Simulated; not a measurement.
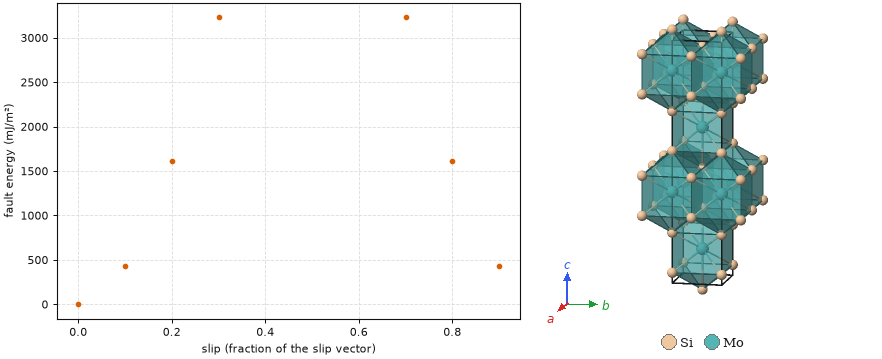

Plotted: fault energy against slip for Si₂Mo, space group I4/mmm (No. 139). The cell is drawn beside the plot.

The given structure:
```yaml
crystal:
  lattice:
    - [-3.19007, 0.00000, 0.00000]
    - [0.00000, -3.19007, 0.00000]
    - [0.00000, 0.00000, 15.64277]
  atoms:
    - { symbol: Si, position: [0.00000, 0.00000, 0.04253] }
    - { symbol: Si, position: [0.50000, 0.50000, 0.79253] }
    - { symbol: Si, position: [0.00000, 0.00000, 0.54253] }
    - { symbol: Si, position: [0.50000, 0.50000, 0.29253] }
    - { symbol: Si, position: [0.00000, 0.00000, 0.20747] }
    - { symbol: Si, position: [0.50000, 0.50000, 0.95747] }
    - { symbol: Si, position: [0.00000, 0.00000, 0.70747] }
    - { symbol: Si, position: [0.50000, 0.50000, 0.45747] }
    - { symbol: Mo, position: [0.50000, 0.50000, 0.62500] }
    - { symbol: Mo, position: [0.00000, 0.00000, 0.37500] }
    - { symbol: Mo, position: [0.50000, 0.50000, 0.12500] }
    - { symbol: Mo, position: [0.00000, 0.00000, 0.87500] }
```

Method: rigid slide of a crystal across a plane by tilting cell vector c, one fault a cell, unrelaxed, by plane-wave density functional theory with PAW datasets, free energies less that of the undisturbed cell; scalar-relativistic. Level: PBEsol, no spin polarisation.

wave cutoff 420 eV; k mesh 15×15×3; occupations Gaussian; smearing width 0.15 eV; k shift (0, 0, 0) (mesh steps); start relaxed; height of the cut 0 (fraction of cell vector c); slip vector (1, 0) (multiples of cell vectors a and b).

The points at slip 0.6, 0.7, 0.8 and 0.9 follow from computed ones by symmetry.

The points at slip 0.4, 0.5 and 0.6 are left out of the plot. What values does the calculation give there?

```json
{"slip (fraction of the slip vector)": "0.4", "fault energy (mJ/m²)": "4692.4"}
{"slip (fraction of the slip vector)": "0.5", "fault energy (mJ/m²)": "5305.8"}
{"slip (fraction of the slip vector)": "0.6", "fault energy (mJ/m²)": "4692.4"}
```

Time and hardware: 6 of the runs behind this (PBEsol single point; inputs of 12 atoms) took 22 to 85 s of wall time each (median 53 s), on 2 threads of Intel Xeon at 2.7 GHz. Launch command: `dft run input.yaml --threads 2 --pin off --max-ram 5120MiB --backend cpu --events-out ev --progress --plain --runs-dir out`. The hosts were shared, so the times are rough. The program was a development build.
